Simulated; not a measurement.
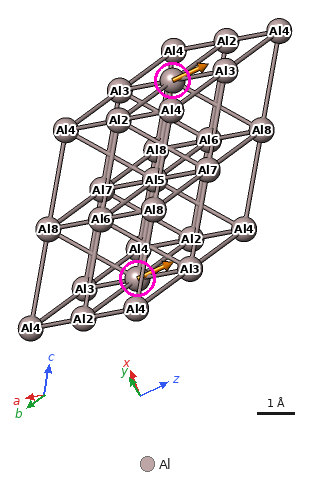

Energy scan for crystalline Al (Im-3m), in which Al1 (one in each cell of 8 atoms) is moved along Cartesian [0 0 1], all else fixed. The picture shows the reference cell. The orange arrows give the direction of positive displacement. The ringed atoms are those of the scanned coordinate. Style: ball-and-stick. Shown: the cell of the calculation, from a free direction.

Method: DFT PBEsol, scalar-relativistic, plane waves, PAW. Settings: plane-wave cutoff 420 eV; k-point mesh 14 × 14 × 14; occupations gaussian; smearing width 0.15 eV; no spin polarisation. Energies (free energies at the smearing named) are counted from the relaxed crystal.

```
Al
1.0
     3.21288   -3.21288   -3.21288
    -3.21288    3.21288   -3.21288
     3.21288    3.21288    3.21288
Al
8
Direct
  0.50000 0.50000 0.00000
  0.50000 0.00000 0.00000
  0.00000 0.50000 0.00000
  0.00000 0.00000 0.00000
  0.50000 0.50000 0.50000
  0.50000 0.00000 0.50000
  0.00000 0.50000 0.50000
  0.00000 0.00000 0.50000
```

Q: Give the energy at each point (the displacement: −0.10, −0.06, −0.02, 0.00, 0.04, 0.08 Å).

A:
```tsv
displacement (Å)	E − E(ref) (meV/cell)
−0.10	21.2
−0.06	7.6
−0.02	0.8
0.00	0.0
0.04	3.4
0.08	13.6
```

Of the computed points the lowest is at the displacement 0.00 Å, 0.0 meV/cell. The end points stand at 21.2 meV/cell (−0.10 Å) and 13.6 meV/cell (0.08 Å). A fit over the points gives a curvature at zero of about 4.2 eV/Å². At the highest point the shortest interatomic distance is 2.73 Å, against 2.78 Å in the reference. The distortion takes the space group from Im-3m to I4mm.

As a plot:

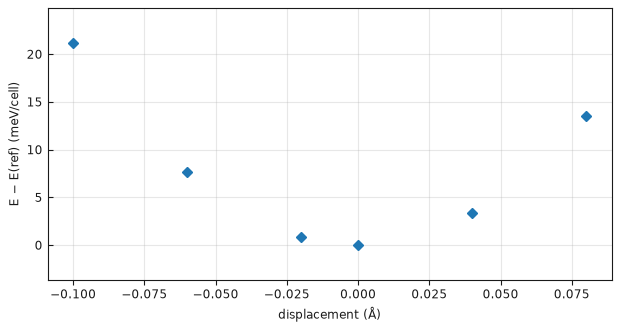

Run times: 6 of the runs behind this (PBEsol single point; inputs of 8 atoms) needed 6.5 to 49 s of wall time each (median 48 s), on 1 to 2 threads of Arm Neoverse V1 or Arm Neoverse V2. Launch command of the longest: `dft run input.yaml --threads 1 --pin off --max-ram 2560MiB --backend cpu --events-out ev --progress --plain --runs-dir out`. The hosts were shared, and the program was a development build.
